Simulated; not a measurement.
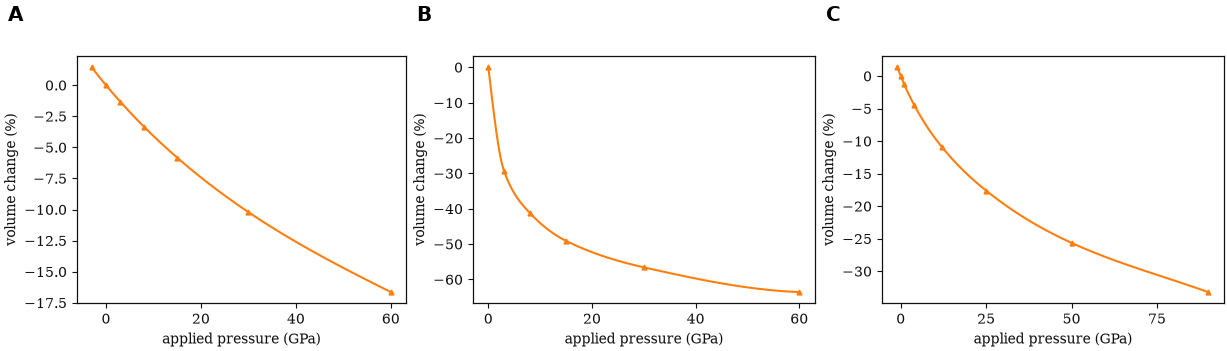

Each panel shows the volume change against applied pressure for one of these solids: HBr, I4/mmm (No. 139), 24.8 Å³/atom; SrAg₅, P6/mmm (No. 191), 20.8 Å³/atom; YIr₂, Fd-3m (No. 227), 17.5 Å³/atom.

Computed with an electronic-structure code: volume, enthalpy and cell of a crystal along a series of hydrostatic pressures at zero temperature, keeping its symmetry; changes are against the given cell; the k mesh follows the cell and the gap; plane waves with PAW datasets, Γ-centred k mesh; energies extrapolated to zero smearing. Level: PBEsol, no spin polarisation.

Match the panels to the solids.

A is YIr₂ (volume change from −16.64 % to 1.44 %); B is HBr (volume change from −63.57 % to 0.00 %); C is SrAg₅ (volume change from −33.20 % to 1.35 %).

For HBr, limits of the calculation: a crossing between the sampled k points may be missed; narrow smearing for a metal.

For SrAg₅, limits of the calculation: far from the equilibrium volume.

Run times: 21 timed runs behind this (inputs of 2 to 6 atoms) needed 34 s to 3.5 min of wall time each (median 53 s), on one thread of various Arm Neoverse processors. The hosts were shared, and the program was a development build.
